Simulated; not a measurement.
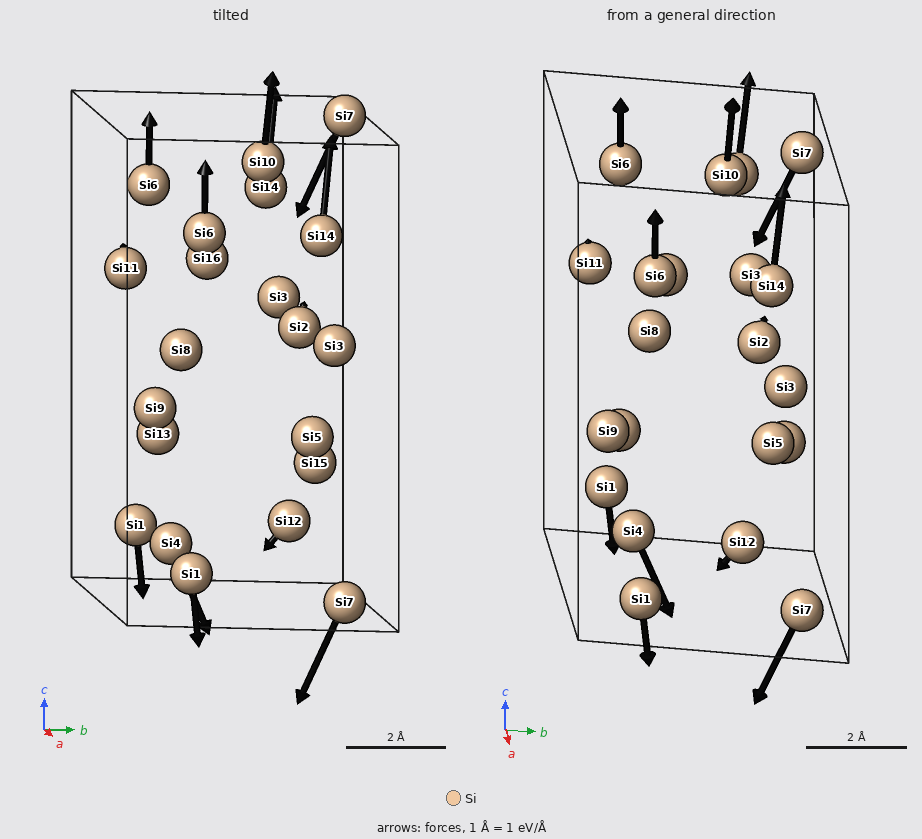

The image is a spheres-only drawing of a crystal, viewed slightly off an axis and from a general direction. The edges of the simulation cell are marked. The arrows are the computed forces on the atoms.

System: Si. The numbers come from an electronic-structure code, DFT LDA, scalar-relativistic, plane waves, PAW, using a basis cut at 420 eV, the zone sampled with 7×8×4 points, Gaussian smearing of 0.15 eV, no spin polarisation.

Question: Are the atoms in equilibrium?

Answer: No. The atoms still feel forces of up to about 1.9 eV/Å, far above a usual threshold of 0.01 to 0.03 eV/Å.

The initial geometry was a structure listed in the Materials Project. The cell was then strained or its atoms displaced on purpose. It was run through an electronic-structure code as a DFT input.

Time and hardware: the LDA single point behind this (16 atoms in its input) took 19 s (wall time) on 2 threads of AMD EPYC 9R45 (Zen 5), with a peak memory of 1.3 GiB. The host was shared, so the time is rough. The program was a development build.
